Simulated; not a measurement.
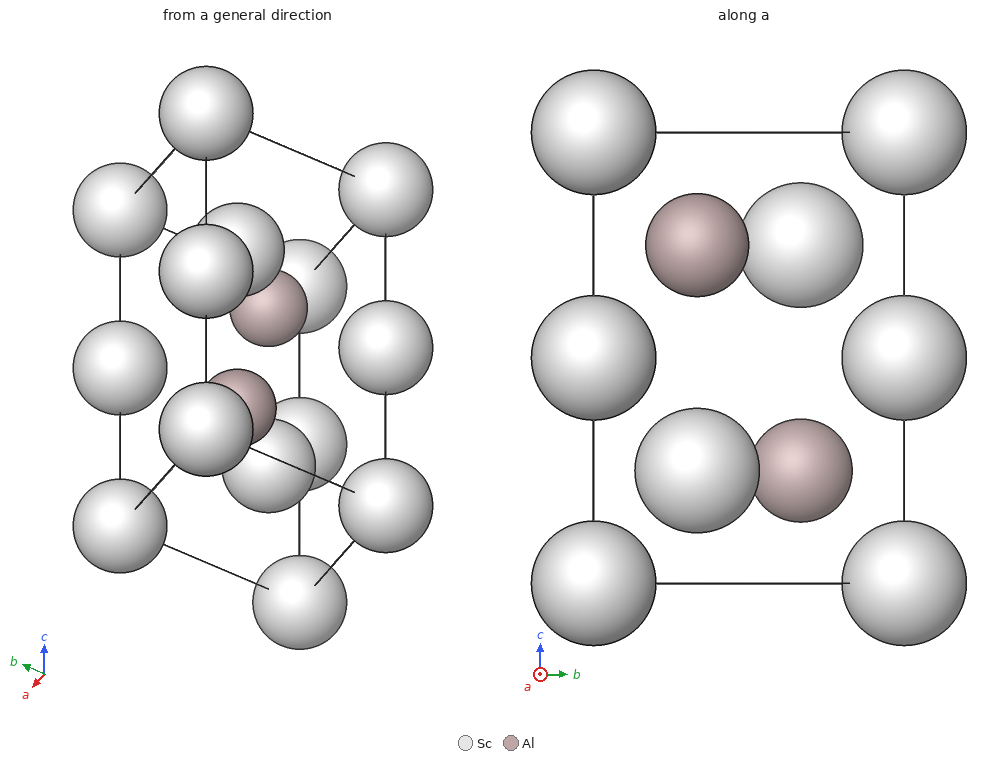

The figure gives a spheres-only picture of the atoms, viewed from a general direction and along the a axis. The wireframe shows the conventional unit cell.

Which compound is drawn?

Sc$_{2}$Al. The cell holds 4 Sc, 2 Al, counting shared atoms by their share.

What kind of lattice is this?

Primitive hexagonal.

Determine the space group.

P6_3/mmc (No. 194), with Sc on 2a, Sc on 2d and Al on 2c.

What structure family is shown?

Ni₂In type.

The initial geometry was a structure listed in the Materials Project. Earlier steps of the study may have refined or changed the cell and positions. A calculation with the program used it as input.

Cost: a run of the PBE single point behind this took 70 s (wall time) on one thread of Intel Xeon 6975P-C (Granite Rapids). Shared host; development build.
